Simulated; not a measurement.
The input:

```
crystal:
  lattice:
    - [3.656765576, 0.0, 0.0]
    - [0.0, 3.6742585516, 0.0]
    - [0.0, 0.0, 29.4530958512]
  atoms:
    - { symbol: Si, position: [0.25, 0.5, 0.2885944501] }
    - { symbol: Si, position: [0.75, 0.0, 0.2888237113] }
    - { symbol: Zr, position: [0.75, 0.5, 0.3605579083] }
    - { symbol: Si, position: [0.25, 0.0, 0.3856604808] }
    - { symbol: Si, position: [0.75, 0.0, 0.439030329] }
    - { symbol: Zr, position: [0.25, 0.5, 0.4641329015] }
    - { symbol: Si, position: [0.25, 0.0, 0.5358670985] }
    - { symbol: Si, position: [0.75, 0.5, 0.5360963597] }
    - { symbol: Zr, position: [0.75, 0.0, 0.6078305567] }
    - { symbol: Si, position: [0.25, 0.5, 0.6329331292] }
    - { symbol: Si, position: [0.75, 0.5, 0.6863029774] }
    - { symbol: Zr, position: [0.25, 0.0, 0.7114055499] }
basis:
  ecutwfc: 420
kpoints:
  mp_grid: { grid: [8, 8, 1] }
hamiltonian:
  xc: pbesol
scf:
  occupations: { method: gaussian, width: 0.1 }
output:
  forces: true
  eigenvalues: true
  write_density: true
  write_potential: true
  elf: true
  volumetric_format: npy
relax:
  adjacent_minimum: "off"
  f_tol: 0.03
  max_steps: 70
  constraints: [{ sites: [0, 1, 2, 3, 4, 5] }]
efield:
  axis: 3
  dipole_correction: true
  ramp_width: 0.04
```

Command:
```bash
dft run input.yaml --threads 1 --pin off --max-ram 2560MiB --backend cpu --events-out ev --progress --plain --runs-dir out
```

What does the potential across the slab give for the work function?

The work function is 3.39 eV at the right face and 5.28 eV at the left. The vacuum level is 1.89 eV higher at the left than at the right, so the slab carries a dipole along its normal; the ramp in the vacuum, at or near the edge of the plot, is the dipole correction that keeps each side flat. The outermost atoms are 12.3 Å apart, which leaves 17.1 Å of vacuum in a cell 29.5 Å high.

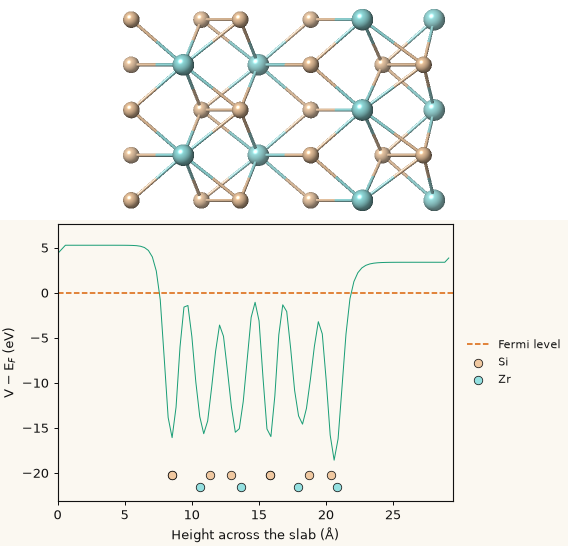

Plane-averaged electrostatic potential energy of an electron across the slab; circles at the bottom mark the heights of the atoms (positions after relaxation). The structure is drawn too.

A run of the PBEsol relaxation behind this (12 atoms in its input) took 2.7 min on one thread of Intel Xeon 6975P-C (Granite Rapids), with a peak memory of 0.77 GiB. The host was shared, and the program was a development build.
